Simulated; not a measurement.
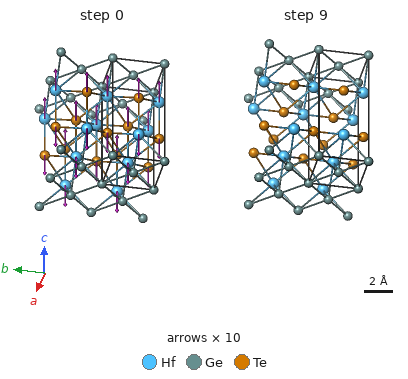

The structure of a crystal of HfGeTe (set up in P4/nmm) before (left) and after (right) a relaxation, at one scale. The purple arrows give the displacements (the part carried along by the change of the cell is left out), magnified 10 times.

A ball-and-stick model of the cell of the calculation, repeated 2 × 2 × 1 with one cell outlined, seen from a free direction.

Case: volume × 1.06, shape and atoms relaxed.

Theory: DFT PBEsol, scalar-relativistic, plane waves, PAW.

The input:
```yaml
crystal:
  lattice:
    - [3.9094777313, 0.0, 0.0]
    - [0.0, 3.9094777313, 0.0]
    - [0.0, 0.0, 8.6262502506]
  atoms:
    - { symbol: Hf, position: [0.0, 0.5, 0.2458932516] }
    - { symbol: Hf, position: [0.5, 0.0, 0.7541067484] }
    - { symbol: Ge, position: [0.0, 0.0, 0.0] }
    - { symbol: Ge, position: [0.5, 0.5, 0.0] }
    - { symbol: Te, position: [0.0, 0.5, 0.6217272011] }
    - { symbol: Te, position: [0.5, 0.0, 0.3782727989] }
basis:
  ecutwfc: 420
kpoints:
  mp_grid: { grid: [10, 10, 4] }
hamiltonian:
  xc: pbesol
scf:
  occupations: { method: gaussian, width: 0.1 }
output:
  forces: true
  stress: true
  eigenvalues: true
relax:
  adjacent_minimum: "off"
  f_tol: 0.01
  max_steps: 30
  cell: { stress_tol: 0.1, fix: [volume] }
```

Command:
```bash
dft run input.yaml --threads 1 --pin off --max-ram 2560MiB --backend cpu --events-out ev --progress --plain --runs-dir out
```

> Describe what moved and what it gained.

The run was cut off at its time limit before it had confirmed the relaxation, so the last structure need not be the relaxed one. The largest moves relative to the cell, 0.19 Å, are those of Hf1 and Hf2. Hf1 goes along −c. Largest moves by element: Hf 0.19 Å, Te 0.18 Å. Ge stays in place. The drawn cell changes at constant volume: a = b 3.909 → 3.747 Å (−4.2 %), c 8.626 → 9.392 Å (+8.9 %). Some distances before and after: Hf1–Te5 3.242 → 3.904 Å, Ge3–Ge4 2.764 → 2.649 Å, Hf1–Te6 2.991 → 2.932 Å, Hf1–Ge3 2.884 → 2.826 Å. Bond angles that change, for instance: Hf1–Te6–Hf1 135.1° → 129.3°, Hf1–Te6–Hf1 81.6° → 79.4°. The space group stays P4/nmm (No. 129). After 9 geometry steps the energy has fallen by 11.0 meV per atom. Largest force component: 0.071 eV/Å at the start, 0.029 eV/Å at the end. Pressure: −5.36 GPa at the start and −1.46 GPa at the end. Cost: 8.3 min on 1 thread of Arm Neoverse V1, on a shared host, peak memory 0.7 GiB.
